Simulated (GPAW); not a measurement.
# NbIr (P4/mmm) in GPAW: further runs

One crystal, NbIr, is run at these levels: PBE; tasks: band structure.

Everything below comes from runs of GPAW 26.7.0. Logs are shortened: lines on timing, memory, paths and dates and some standing lists are left out, and cuts for length are marked. The log counts tension as positive stress, the text compression.

### Step 1. The structure

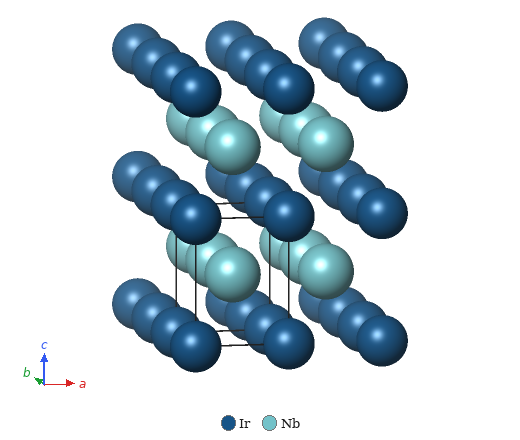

The structure, seen slightly off an axis (iridium blue, niobium teal).

### Step 2. Band structure, PBE

run.py

```python
from ase.dft.bandgap import bandgap
from ase.io import read, write
from ase.units import Bohr, GPa
from gpaw import GPAW, PW
from gpaw.elf import elf_from_dft_calculation

atoms = read('NbIr.xyz')

calc = GPAW(mode=PW(600),
            xc='PBE',
            kpts={'size': (9, 9, 7), 'gamma': True},
            occupations={'name': 'fermi-dirac', 'width': 0.05},
            nbands=27,
            convergence={'density': 1e-05, 'energy': 1e-05},
            maxiter=150,
            txt='gpaw.txt')
atoms.calc = calc
energy = atoms.get_potential_energy()
forces = atoms.get_forces()
stress = atoms.get_stress()
calc.write('gs.gpw')
write('result.traj', atoms)
print(f'Energy: {energy:.6f} eV')
print('Forces (eV/A):')
print(forces.round(4))
print('Stress (GPa):', (stress / GPa).round(3))
print('Fermi level:', round(calc.get_fermi_level(), 4), 'eV')
print(f'Gap: {bandgap(calc)[0]:.4f} eV, direct: {bandgap(calc, direct=True)[0]:.4f} eV')

# fields on the real-space grid
write('density.cube', atoms, data=calc.get_pseudo_density() * Bohr**3)
write('potential.cube', atoms, data=calc.get_electrostatic_potential())
write('elf.cube', atoms, data=elf_from_dft_calculation(calc).data)

path = atoms.cell.bandpath('GXMGZRAZ,XR,MA', npoints=100, eps=1e-4)
bs_calc = calc.fixed_density(kpts=path, symmetry='off', nbands=39,
                             convergence={'bands': 'CBM+6.0', 'eigenstates': 1e-6}, txt='bands.txt')
bs = bs_calc.band_structure()
bs.write('bs.json')
print(f'Gap on the path: {bandgap(bs_calc)[0]:.4f} eV')
```

NbIr.xyz

```xyz
2
Lattice="2.8503474350 0.0000000000 0.0000000000 0.0000000000 2.8503474350 0.0000000000 0.0000000000 0.0000000000 3.8610000000" Properties=species:S:1:pos:R:3 pbc="T T T"
Ir     0.0000000000      0.0000000000      0.0000000000
Nb     1.4251737175      1.4251737175      1.9305000000
```

Potentials or basis: GPAW PAW data sets (gpaw-data 1.2.1), pw.

On the command line:

```console
$ OMP_NUM_THREADS=1 python run.py
```

gpaw.txt:

```text
__  _  _
 | _ |_)|_||  |
 |__||  | ||/\| - 26.7.0

Input parameters:
  mode=PW(ecut=600.0),
  convergence={'density': 1e-05, 'energy': 1e-05},
  kpts=MonkhorstPack(size=(9, 9, 7), gamma=True),
  maxiter=150,
  nbands=27,
  occupations=Occupations(name='fermi-dirac', width=0.05),
  xc=XC(name='PBE')

Diagonalizing LCAO Hamiltonian
Converting LCAO to pw mode
   .------.
  /|      |
 * |      |
 | |  Nb  |
 | |      |
 | .------.
 |/      /
 Ir-----*

Atoms  # Å, Bohr magnetons
|   | symbol |        x |        y |        z |    initial magnetic moments |
|---|--------|----------|----------|----------|-----------------------------|
| 0 |     Ir | 0.000000 | 0.000000 | 0.000000 | ( 0.0000,  0.0000,  0.0000) |
| 1 |     Nb | 1.425174 | 1.425174 | 1.930500 | ( 0.0000,  0.0000,  0.0000) |

Unit cell  # Å
| periodic |        x |        y |        z |  lengths |    angles |
|----------|----------|----------|----------|----------|-----------|
|      yes | 2.850347 | 0.000000 | 0.000000 | 2.850347 | 90.000000 |
|      yes | 0.000000 | 2.850347 | 0.000000 | 2.850347 | 90.000000 |
|      yes | 0.000000 | 0.000000 | 3.861000 | 3.861000 | 90.000000 |

Number of symmetries: 16
Symmetry operations  # r_c * U_cc + t_c -> r_c
|    | kind |            matrix            |
|----|------|------------------------------|
|  0 |  E   |  1, 0, 0,  0, 1, 0,  0, 0, 1 |
|  1 |  σ   |  1, 0, 0,  0, 1, 0,  0, 0,-1 |
|  2 |  σ   |  1, 0, 0,  0,-1, 0,  0, 0, 1 |
|  3 |  C2  |  1, 0, 0,  0,-1, 0,  0, 0,-1 |
|  4 |  σ   |  0, 1, 0,  1, 0, 0,  0, 0, 1 |
|  5 |  C2  |  0, 1, 0,  1, 0, 0,  0, 0,-1 |
|  6 |  C4  |  0, 1, 0, -1, 0, 0,  0, 0, 1 |
|  7 |  S4  |  0, 1, 0, -1, 0, 0,  0, 0,-1 |
|  8 |  C4  |  0,-1, 0,  1, 0, 0,  0, 0, 1 |
|  9 |  S4  |  0,-1, 0,  1, 0, 0,  0, 0,-1 |
| 10 |  σ   |  0,-1, 0, -1, 0, 0,  0, 0, 1 |
| 11 |  C2  |  0,-1, 0, -1, 0, 0,  0, 0,-1 |
| 12 |  σ   | -1, 0, 0,  0, 1, 0,  0, 0, 1 |
| 13 |  C2  | -1, 0, 0,  0, 1, 0,  0, 0,-1 |
| 14 |  C2  | -1, 0, 0,  0,-1, 0,  0, 0, 1 |
| 15 |  i   | -1, 0, 0,  0,-1, 0,  0, 0,-1 |

BZ-sampling:
  Number of BZ points: 567
  Number of IBZ points: 60

  Monkhorst-Pack size: [9, 9, 7]
  Monkhorst-Pack shift: [0, 0, 0]

K-points  # in reciprocal-cell coordinates
|     |                                coordinates |     weight |
|-----|--------------------------------------------|------------|
|   0 | (  0.00000000,   0.00000000,   0.00000000) | 0.00176367 |
|   1 | (  0.00000000,   0.00000000,   0.14285714) | 0.00352734 |
|   2 | (  0.00000000,   0.00000000,   0.28571429) | 0.00352734 |
|   3 | (  0.00000000,   0.00000000,   0.42857143) | 0.00352734 |
|   4 | (  0.11111111,   0.00000000,   0.00000000) | 0.00705467 |
|   5 | (  0.11111111,   0.00000000,   0.14285714) | 0.01410935 |
|   6 | (  0.11111111,   0.00000000,   0.28571429) | 0.01410935 |
|   7 | (  0.11111111,   0.00000000,   0.42857143) | 0.01410935 |
|   8 | (  0.11111111,   0.11111111,   0.00000000) | 0.00705467 |
|   9 | (  0.11111111,   0.11111111,   0.14285714) | 0.01410935 |
| ... |                                            |            |
|  59 | (  0.44444444,   0.44444444,   0.42857143) | 0.01410935 |

Plane wave coefficients: 1056
Cutoff: 600.0 eV

Spin-components: 1 (collinear spins)
Bands:           27
Projectors:      12
Spin-degeneracy: 2
Datatype:        complex128

Parallelization:
  kpt:    1
  domain: 1
  band:   1

Density:
  Valence electrons: 28.0
  Components: 1
  Grid points: [18 18 24]
  Charge: 0.0  # |e|

Potential:
  Grid points: [18 18 24]

species:
  Ir:
    name:    Iridium
    Z:       77.0
    valence: 15
    core:    62
    charge:  0.0  # [|e|]
    compensation charges:
      type: gauss
      rc: 0.40  # [Å]
      lmax: 2
    cutoffs:
      filter: 2.40  # [Å]
      core: 2.36  # [Å]
    projectors
    | kind |    occ | energy [eV] | rcut [Å] |
    |------|--------|-------------|----------|
    |   6s |  2.000 |      -6.307 |    1.296 |
    |   5p |  6.000 |     -54.741 |    1.328 |
    |   6p |  0.000 |      -1.224 |    1.328 |
    |   5d |  7.000 |      -7.169 |    1.286 |
    |    s |        |      20.905 |    1.296 |
    |    d |        |      20.043 |    1.286 |

    Using partial waves for Ir as LCAO basis

  Nb:
    name:    Niobium
    Z:       41.0
    valence: 13
    core:    28
    charge:  0.0  # [|e|]
    compensation charges:
      type: gauss
      rc: 0.40  # [Å]
      lmax: 2
    cutoffs:
      filter: 2.35  # [Å]
      core: 1.51  # [Å]
    projectors
    | kind |    occ | energy [eV] | rcut [Å] |
    |------|--------|-------------|----------|
    |   4s |  2.000 |     -58.361 |    1.323 |
    |   5s |  1.000 |      -3.980 |    1.323 |
    |   4p |  6.000 |     -34.526 |    1.323 |
    |   5p |  0.000 |      -1.111 |    1.323 |
    |   4d |  4.000 |      -3.041 |    1.244 |
    |    d |        |      24.171 |    1.244 |

    Using partial waves for Nb as LCAO basis

Reference energy: -588390.997125  # eV

eigensolver:
  PPCG
  Converge bands: occupied
  niter=2

density mixing:
  MSR1-Mixer
  Pratt-step length: 0.05
  Maximum mixing coefficient: 0.75
  Old densities: 10
  SVD Regularization: 0.005
  Good broyden scale: 1.0
  Trust region scale: 1.0
  Backstep threshold: 4.0
  History deletion threshold: 6.0
  Fourier metric: weight=20.0, sigma=0.015

occupation numbers:
  Fermi-Dirac:
    width: 0.0500  # eV

poisson solver:
  ecut: 4800.0  # eV

xc functional:
  name: PBE with 2 nearest neighbor stencil

convergence criteria:
- Maximum integral of absolute [dens]ity change: 1e-05 electrons / valence electron
- Maximum [total energy] change in last 3 cyles: 1e-05 eV / valence electron
- Maximum integral of absolute [eigenst]ate change: 4e-08 eV^2 / valence electron
maximum number of iterations: 150

SCF iterations
|iter     | |      energy | eigst |  dens |
|---------|-|-------------|-------|-------|
|iter:   1| |  -22.196272 | +0.16 |       |
|iter:   2| |  -21.746300 | -2.39 | -1.09 |
|iter:   3| |  -20.876707 | -1.98 | -1.17 |
|iter:   4| |  -20.806320 | -2.50 | -1.55 |
|iter:   5| |  -20.806703 | -3.56 | -2.00 |
|iter:   6| |  -20.811353 | -3.47 | -2.27 |
|iter:   7| |  -20.811073 | -5.01 | -2.88 |
|iter:   8| |  -20.811064 | -6.10 | -3.62 |
|iter:   9| |  -20.811060c| -7.25 | -4.15 |
|iter:  10| |  -20.811059c| -7.96c| -4.93 |
|iter:  11| |  -20.811059c| -8.48c| -5.63c|

Converged in 11 steps
Energy contributions relative to reference atoms: (reference = -588390.997125)

Energy contributions:
  Kinetic:           5.656212
  Coulomb:         -10.301073
  Zero:             -0.256305
  External:          0.000000
  Xc:              -15.901659
  Entropy:          -0.016469
  Spinorbit:         0.000000
  ----------------------------
  Free energy:     -20.819294
  Extrapolated:    -20.811059

dipole moment: (-10.368878, -10.368878, -14.045389)  # |e|*Ang

Fermi level: 13.209
Eigenvalues  # (at kpt = [0.000, 0.000, 0.000])
| band index |      eig [eV] | occ [0-2] |
|------------|---------------|-----------|
|          0 |       -41.642 |     2.000 |
|        ... |               |           |
|          6 |       -17.243 |     2.000 |
|          7 |         4.788 |     2.000 |
|          8 |         7.347 |     2.000 |
|          9 |         7.757 |     2.000 |
|         10 |        10.978 |     2.000 |
|         11 |        10.978 |     2.000 |
|         12 |        12.279 |     2.000 |
|         13 |        12.946 |     1.990 |
|         14 |        14.731 |     0.000 |
|         15 |        17.060 |     0.000 |
|         16 |        17.657 |     0.000 |
|         17 |        17.712 |     0.000 |
|         18 |        17.712 |     0.000 |
|         19 |        24.811 |     0.000 |
|         20 |        24.811 |     0.000 |
|         21 |        26.555 |     0.000 |
|        ... |               |           |
|         26 |        34.203 |     0.000 |

No gap
No difference between direct/indirect transitions

Forces  # eV/Ang
|       x |       y |       z |
|---------|---------|---------|
| 0.00000 | 0.00000 | 0.00000 |  # Ir   0
| 0.00000 | 0.00000 | 0.00000 |  # Nb   1

Stress tensor  # eV/Ang^3
|         x |         y |         z |
|-----------|-----------|-----------|
| -0.026423 |  0.000000 |  0.000000 |
|  0.000000 | -0.026423 |  0.000000 |
|  0.000000 |  0.000000 | -0.040896 |

# Writing to gs.gpw (mode='')
```

stdout:

```text
Energy: -20.811059 eV
Forces (eV/A):
[[0. 0. 0.]
 [0. 0. 0.]]
Stress (GPa): [-4.233 -4.233 -6.552  0.     0.     0.   ]
Fermi level: 13.2088 eV
Gap: 0.0000 eV, direct: 0.0000 eV
Gap on the path: 0.0000 eV
```

It took 80 s on 1 thread of Arm Neoverse V1, shared host; peak memory 0.29 GiB.

What came out:

* Free energy: -20.8193 eV
* Pressure: 5.0 GPa
* Band gap along the path: none (metal or under the smearing width)

Stress tensor (GPa, compression positive):
```
4.23 0.00 0.00
0.00 4.23 0.00
0.00 0.00 6.55
```

Levels at the corners of the path, in eV from the Fermi level:
```tsv
point	band 12	band 13	band 14	band 15	band 16	band 17
Γ	-2.23	-0.93	-0.26	1.52	3.85	4.45
X	-1.80	-1.76	-1.54	-1.00	1.18	2.69
M	1.41	2.08	2.91	2.91	4.29	4.32
Γ	-2.23	-0.93	-0.26	1.52	3.85	4.45
Z	-1.96	-1.31	-1.31	-0.03	0.99	1.80
R	-2.33	-0.42	0.53	1.28	1.66	3.58
A	-2.11	-2.11	-1.29	1.42	2.53	5.97
Z	-1.96	-1.31	-1.31	-0.03	0.99	1.80
X	-1.80	-1.76	-1.54	-1.00	1.18	2.69
R	-2.33	-0.42	0.53	1.28	1.66	3.58
M	1.41	2.08	2.91	2.91	4.29	4.32
A	-2.11	-2.11	-1.29	1.42	2.53	5.97
```

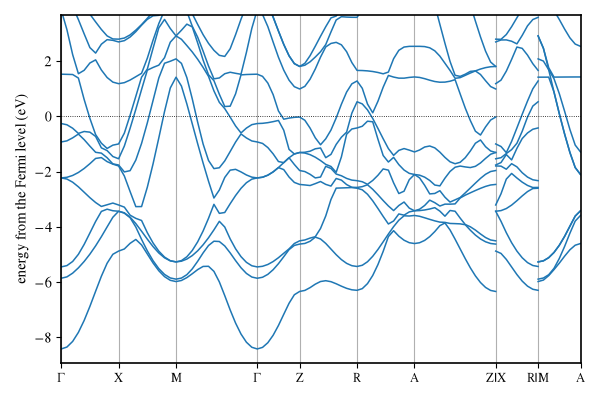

Bands along the path. Deeper bands lie below the picture.

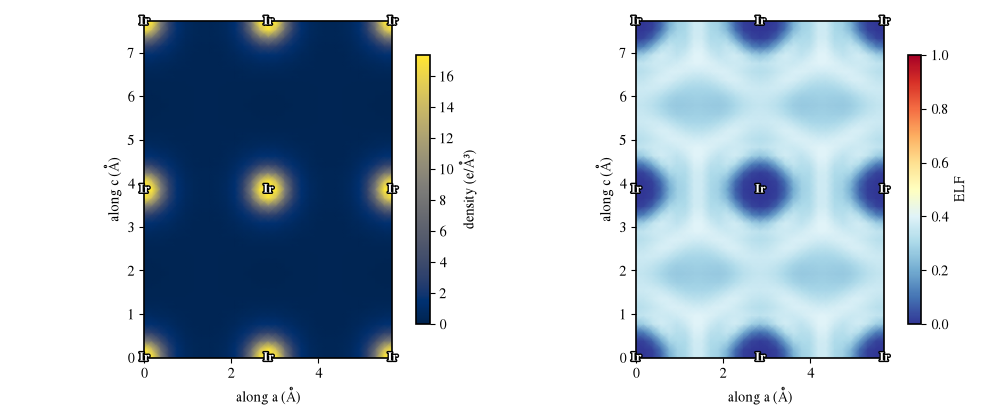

Density (left) and ELF (right) in the ac plane at y = 0.000 (fractional), which holds Ir. Only atoms in the plane are labelled; the density scale stops at 17.36 e/Å³. Both are smooth pseudo-fields of the valence electrons: close to the nuclei they are not physical.

Caveat: spin-orbit coupling is left out, which moves the levels of the heavy elements.

(Continued in part 2 of 2.)
